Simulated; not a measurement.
## Field-gradient calculation, with input and output: SiO₂ (part 2 of 2)

The same run, continued: SiO₂ (Pccn, 24 atoms in the cell); DFT, PBE, plane-wave PAW, default files, scalar-relativistic, no spin polarisation; cutoff 420 eV, 5×3×3 k-mesh, Fermi–Dirac smearing of 0.02 eV. The structure derives from a Materials Project entry.

Geometry of the input (Å; fractional positions):
```
4.7116  0.0000  0.0000
0.0000  8.0926  0.0000
0.0000  0.0000  8.5306
Si 0.1440  0.0630  0.1591
Si 0.1440  0.4370  0.6591
Si 0.6440  0.5630  0.8409
Si 0.3560  0.4370  0.1591
Si 0.8560  0.5630  0.3409
Si 0.8560  0.9370  0.8409
Si 0.6440  0.9370  0.3409
Si 0.3560  0.0630  0.6591
O  0.5883  0.0542  0.7990
O  0.5883  0.4458  0.2990
O  0.4117  0.5542  0.7010
O  0.2500  0.2500  0.6393
O  0.0883  0.5542  0.2010
O  0.4117  0.9458  0.2010
O  0.9117  0.0542  0.2990
O  0.0000  0.5000  0.5000
O  0.7500  0.7500  0.3607
O  0.7500  0.7500  0.8607
O  0.9117  0.4458  0.7990
O  0.5000  0.5000  0.0000
O  0.2500  0.2500  0.1393
O  0.0883  0.9458  0.7010
O  0.0000  0.0000  0.0000
O  0.5000  0.0000  0.5000
```

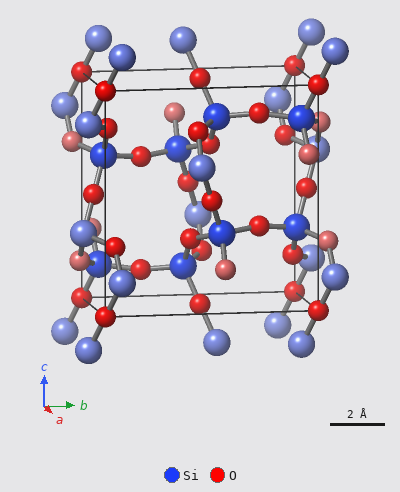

The structure (ball-and-stick view of the cell of the calculation, seen slightly off an axis; neighbours outside the cell are drawn fainter).

Output, continued:
```
  k-point 1: bands = ["-17.4678", "-17.2558", "-17.0226", "-16.7852", "-16.4232", "-16.1991", "-15.8680", "-15.5398", "-15.5207", "-15.4958", "-15.4361", "-15.4100", "-15.3691", "-15.3652", "-15.3630", "-15.3567", "-7.4802", "-6.9293", "-6.2159", "-5.6492", "-5.3774", "-4.8372", "-4.2385", "-3.8164", "-3.7937", "-3.7033", "-3.3767", "-3.3391", "-3.3304", "-3.3116", "-3.2609", "-3.1921", "-1.2247", "-1.1981", "-0.9983", "-0.8779", "-0.8547", "-0.8406", "-0.6164", "-0.4757", "-0.4264", "-0.3922", "-0.3499", "-0.3126", "-0.2637", "-0.1121", "0.0810", "0.1525", "0.1683", "0.3561", "0.3967", "0.4683", "0.5863", "0.7350", "0.7790", "0.8884", "1.0626", "1.1030", "1.1757", "1.2274", "1.5370", "1.6254", "1.9221", "1.9481", "8.0942", "9.0850", "10.2689", "10.5763", "10.7337", "10.8820", "10.9701", "11.1132", "11.3502", "11.3831", "11.4944", "11.7278", "11.9551", "12.1662", "12.2917", "12.5638", "12.7308", "12.9898", "13.1228", "13.3259", "13.3559", "13.6970", "13.9675", "14.0479"]
  k-point 2: bands = ["-17.4649", "-17.2568", "-17.0086", "-16.8300", "-16.3594", "-16.1945", "-15.9216", "-15.6068", "-15.5089", "-15.4673", "-15.4067", "-15.4049", "-15.3675", "-15.3633", "-15.3606", "-15.3557", "-7.4383", "-6.8344", "-6.3106", "-6.0771", "-4.8893", "-4.7823", "-4.3354", "-3.9928", "-3.6627", "-3.6235", "-3.5196", "-3.4791", "-3.2617", "-3.2462", "-3.2255", "-3.1352", "-1.1321", "-1.0487", "-1.0004", "-0.9143", "-0.8180", "-0.7774", "-0.7316", "-0.6502", "-0.5386", "-0.5264", "-0.4942", "-0.2567", "-0.1047", "-0.0544", "0.0495", "0.0744", "0.2177", "0.2839", "0.2942", "0.3070", "0.5708", "0.7063", "0.9923", "0.9972", "1.1382", "1.1905", "1.3484", "1.4326", "1.5225", "1.6298", "1.7634", "1.7866", "8.1335", "9.1770", "10.2055", "10.4985", "10.6734", "10.9222", "11.0013", "11.0097", "11.0451", "11.1307", "11.7132", "11.7181", "11.8212", "11.9451", "12.1501", "12.4444", "13.2133", "13.4176", "13.4943", "13.4975", "13.5498", "13.8435", "13.8845", "14.1410"]
  k-point 11: bands = ["-17.1022", "-17.0228", "-16.8641", "-16.6477", "-16.5621", "-16.3164", "-16.0835", "-15.9961", "-15.5282", "-15.5150", "-15.4622", "-15.4482", "-15.4304", "-15.4214", "-15.3971", "-15.3941", "-6.8779", "-6.7329", "-6.1806", "-5.7011", "-5.5003", "-5.0853", "-4.2979", "-4.0657", "-3.8125", "-3.7067", "-3.4086", "-3.3446", "-3.1650", "-3.1075", "-3.0632", "-3.0258", "-1.3555", "-1.2958", "-1.2803", "-1.2355", "-1.1174", "-1.0191", "-0.6703", "-0.6662", "-0.4674", "-0.3717", "-0.3485", "-0.2916", "-0.0274", "0.0741", "0.1123", "0.1832", "0.2871", "0.3243", "0.4686", "0.5917", "0.7457", "0.8071", "1.0637", "1.1036", "1.1227", "1.2148", "1.2889", "1.3895", "1.4698", "1.5326", "1.5880", "1.6056", "9.7843", "10.3437", "10.3946", "10.8043", "10.9760", "11.1898", "11.2557", "11.3231", "11.5170", "11.5452", "11.7316", "11.8047", "11.9396", "12.0104", "12.1182", "12.1599", "12.4420", "12.6608", "12.7691", "12.9412", "13.0594", "13.1490", "13.3990", "13.5795"]
--- Löwdin populations: 24 sites ---
  site symbol       q [e]
     0     Si      2.1948
     1     Si      2.1948
     2     Si      2.1948
     3     Si      2.1948
     4     Si      2.1948
     5     Si      2.1948
     6     Si      2.1948
     7     Si      2.1948
     8      O      6.7926
     9      O      6.7926
    10      O      6.7926
    11      O      6.7960
    12      O      6.7926
    13      O      6.7926
    14      O      6.7926
    15      O      6.7959
    16      O      6.7960
    17      O      6.7960
    18      O      6.7926
    19      O      6.7959
    20      O      6.7960
    21      O      6.7926
    22      O      6.7959
    23      O      6.7959
  spilling = 0.013536 (of n_electrons = 128.000000)
```

File populations.tsv:
```
# site	symbol	l	j	q
# orbitals = lowdin
# n_electrons = 128.000000
# spilling = 0.013536
0	Si	0_3S	-	0.681928
0	Si	1_3P	-	1.512886
1	Si	0_3S	-	0.681928
1	Si	1_3P	-	1.512886
2	Si	0_3S	-	0.681928
2	Si	1_3P	-	1.512886
3	Si	0_3S	-	0.681928
3	Si	1_3P	-	1.512886
4	Si	0_3S	-	0.681928
4	Si	1_3P	-	1.512886
5	Si	0_3S	-	0.681928
5	Si	1_3P	-	1.512886
6	Si	0_3S	-	0.681928
6	Si	1_3P	-	1.512886
7	Si	0_3S	-	0.681928
7	Si	1_3P	-	1.512886
8	O	0_2S	-	1.611654
8	O	1_2P	-	5.180987
9	O	0_2S	-	1.611654
9	O	1_2P	-	5.180987
10	O	0_2S	-	1.611654
10	O	1_2P	-	5.180987
11	O	0_2S	-	1.578450
11	O	1_2P	-	5.217548
12	O	0_2S	-	1.611654
12	O	1_2P	-	5.180987
13	O	0_2S	-	1.611654
13	O	1_2P	-	5.180987
14	O	0_2S	-	1.611654
14	O	1_2P	-	5.180987
15	O	0_2S	-	1.573167
15	O	1_2P	-	5.222764
16	O	0_2S	-	1.578450
16	O	1_2P	-	5.217548
17	O	0_2S	-	1.578450
17	O	1_2P	-	5.217548
18	O	0_2S	-	1.611654
18	O	1_2P	-	5.180987
19	O	0_2S	-	1.573167
19	O	1_2P	-	5.222764
20	O	0_2S	-	1.578450
20	O	1_2P	-	5.217548
21	O	0_2S	-	1.611654
21	O	1_2P	-	5.180987
22	O	0_2S	-	1.573167
22	O	1_2P	-	5.222764
23	O	0_2S	-	1.573167
23	O	1_2P	-	5.222764
```

File v_z.tsv:
```
# z_ang	v_es[eV]	v_tot[eV]
# format = dft-planar-average/11
# xc	pbe
# density_cutoff_ev	1680
# datasets	Si=:simpson_from_first_knot:soft	O=:simpson_from_first_knot:soft
# lattice	4.711557290	0.000000000	0.000000000
# lattice	0.000000000	8.092599560	0.000000000
# lattice	0.000000000	0.000000000	8.530610190
# sites	24
# site	14	0.678324835	0.509476484	1.357054331
# site	14	0.678324835	3.536823296	5.622359426
# site	14	3.034103480	4.555776264	7.173555859
# site	14	1.677453810	3.536823296	1.357054331
# site	14	4.033232455	4.555776264	2.908250764
# site	14	4.033232455	7.583123076	7.173555859
# site	14	3.034103480	7.583123076	2.908250764
# site	14	1.677453810	0.509476484	5.622359426
# site	8	2.771849249	0.438933860	6.816030564
# site	8	2.771849249	3.607365920	2.550725469
# site	8	1.939708041	4.485233640	5.979884721
# site	8	1.177889323	2.023149890	5.453903164
# site	8	0.416070604	4.485233640	1.714579626
# site	8	1.939708041	7.653665700	1.714579626
# site	8	4.295486686	0.438933860	2.550725469
# site	8	0.000000000	4.046299780	4.265305095
# site	8	3.533667968	6.069449670	3.076707026
# site	8	3.533667968	6.069449670	7.342012121
# site	8	4.295486686	3.607365920	6.816030564
# site	8	2.355778645	4.046299780	0.000000000
# site	8	1.177889323	2.023149890	1.188598069
# site	8	0.416070604	7.653665700	5.979884721
# site	8	0.000000000	0.000000000	0.000000000
# site	8	2.355778645	0.000000000	4.265305095
0.000000	5.229577e0	-1.848992e0
0.142177	5.338110e0	-1.765942e0
0.284354	5.584827e0	-1.580371e0
0.426531	5.799488e0	-1.433393e0
0.568707	5.654312e0	-1.681453e0
0.710884	4.713679e0	-2.763832e0
0.853061	3.097789e0	-4.723113e0
0.995238	1.408781e0	-6.901065e0
1.137415	-3.289321e-1	-9.183819e0
1.279592	-1.736338e0	-1.112584e1
1.421768	-2.411278e0	-1.222104e1
1.563945	-2.374187e0	-1.248631e1
1.706122	-1.623689e0	-1.186862e1
1.848299	-4.742974e-1	-1.074698e1
1.990476	3.061528e-1	-9.991705e0
2.132653	5.491714e-1	-9.790825e0
2.274829	3.061528e-1	-9.991705e0
2.417006	-4.742974e-1	-1.074698e1
2.559183	-1.623689e0	-1.186862e1
2.701360	-2.374187e0	-1.248631e1
2.843537	-2.411278e0	-1.222104e1
2.985714	-1.736338e0	-1.112584e1
3.127890	-3.289321e-1	-9.183819e0
3.270067	1.408781e0	-6.901065e0
3.412244	3.097789e0	-4.723113e0
3.554421	4.713679e0	-2.763832e0
3.696598	5.654312e0	-1.681453e0
3.838775	5.799488e0	-1.433393e0
3.980951	5.584827e0	-1.580371e0
4.123128	5.338110e0	-1.765942e0
4.265305	5.229577e0	-1.848992e0
4.407482	5.338110e0	-1.765942e0
4.549659	5.584827e0	-1.580371e0
4.691836	5.799488e0	-1.433393e0
4.834012	5.654312e0	-1.681453e0
4.976189	4.713679e0	-2.763832e0
5.118366	3.097789e0	-4.723113e0
5.260543	1.408781e0	-6.901065e0
5.402720	-3.289321e-1	-9.183819e0
5.544897	-1.736338e0	-1.112584e1
5.687073	-2.411278e0	-1.222104e1
5.829250	-2.374187e0	-1.248631e1
5.971427	-1.623689e0	-1.186862e1
6.113604	-4.742974e-1	-1.074698e1
6.255781	3.061528e-1	-9.991705e0
6.397958	5.491714e-1	-9.790825e0
6.540134	3.061528e-1	-9.991705e0
6.682311	-4.742974e-1	-1.074698e1
6.824488	-1.623689e0	-1.186862e1
6.966665	-2.374187e0	-1.248631e1
7.108842	-2.411278e0	-1.222104e1
7.251019	-1.736338e0	-1.112584e1
7.393195	-3.289321e-1	-9.183819e0
7.535372	1.408781e0	-6.901065e0
7.677549	3.097789e0	-4.723113e0
7.819726	4.713679e0	-2.763832e0
7.961903	5.654312e0	-1.681453e0
8.104080	5.799488e0	-1.433393e0
8.246257	5.584827e0	-1.580371e0
8.388433	5.338110e0	-1.765942e0
```

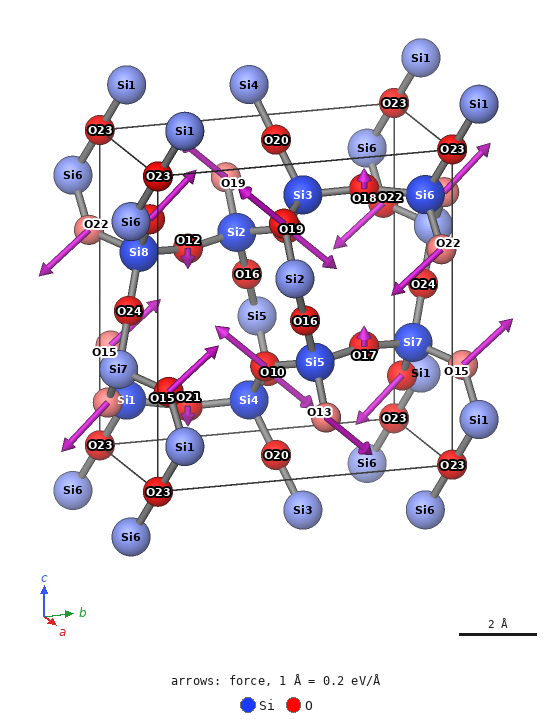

Forces on the atoms as pink arrows (ball-and-stick view of the cell of the calculation, seen slightly off an axis; neighbours outside the cell are drawn fainter; atoms are numbered from 1 in the order of the input). The largest act on O9, O10, O11, O13, O14, O15 and 2 more (0.36 eV/Å); O12, O17, O18, O21 (0.11 eV/Å). The geometry is not a stationary point of this energy.

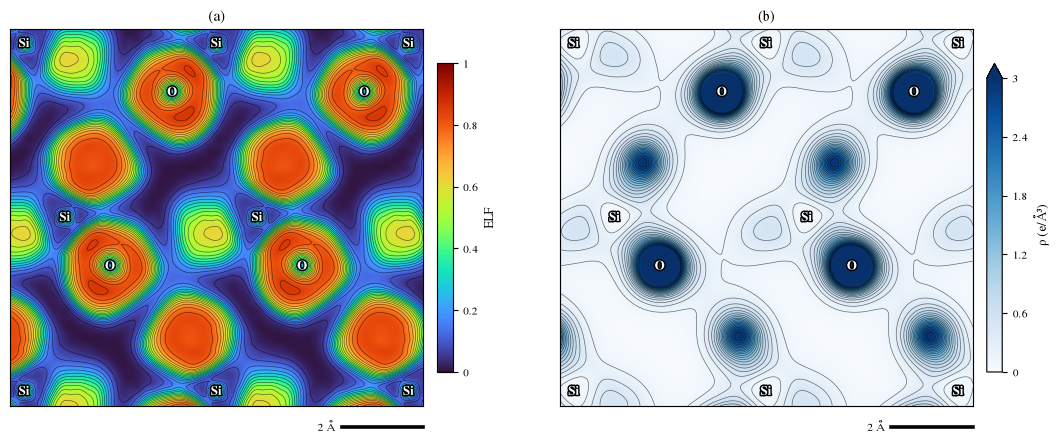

(a) electron localisation function; (b) valence electron density on the (010) plane of the conventional cell. The section cuts through Si and O sites. Away from the nuclei the density in this plane falls to 0.01 e/Å³ at its lowest. In a PAW calculation such maps are meaningful between the atoms, not at the nuclei.

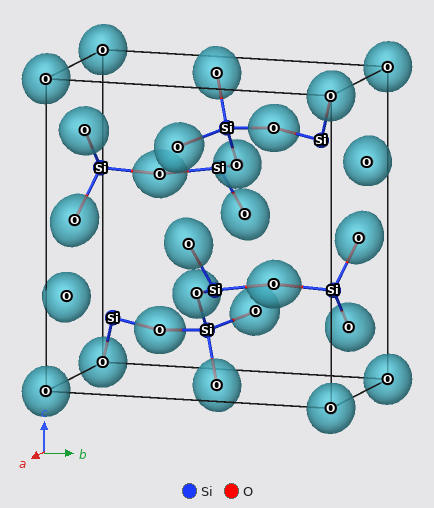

Isosurface of the valence charge density (pseudo) at 1.5 e/Å³ (cyan), seen slightly off an axis. Sticks mark near contacts. The outline is the cell set on symmetry axes. At this value the density breaks into separate islands; it holds about 50 % of the electrons treated as valence. It is pinched off along the Si–O (1.60 Å) contacts. On the grid the lowest density along these lines, outside the cores, is 1.1 e/Å³ (Si–O, 1.60 Å).

Key numbers:

- outcome: converged
- space group (tolerance 0.01 Å): Pccn (56)
- electrons treated: 128
- free energy: −14192.2380 eV
- Fermi energy: 4.832 eV
- gap on the k-point mesh: 5.72 eV
- pressure: 5.03 GPa
- field gradient V_zz (10²¹ V/m²): Si 0.77, Si 0.77, Si 0.77, Si 0.77, Si 0.77, Si 0.77, Si 0.77, Si 0.77 (the first 8 of 24 sites)
- largest force (length of the vector): 0.358 eV/Å
- hardware: 1 thread of Intel Xeon (Granite Rapids), 192 GiB of memory available, shared host
- wall time: 20 s
- peak memory: 0.74 GiB

The cell is under a pressure of 5.0 GPa at this level, so it is not at its volume of zero pressure.
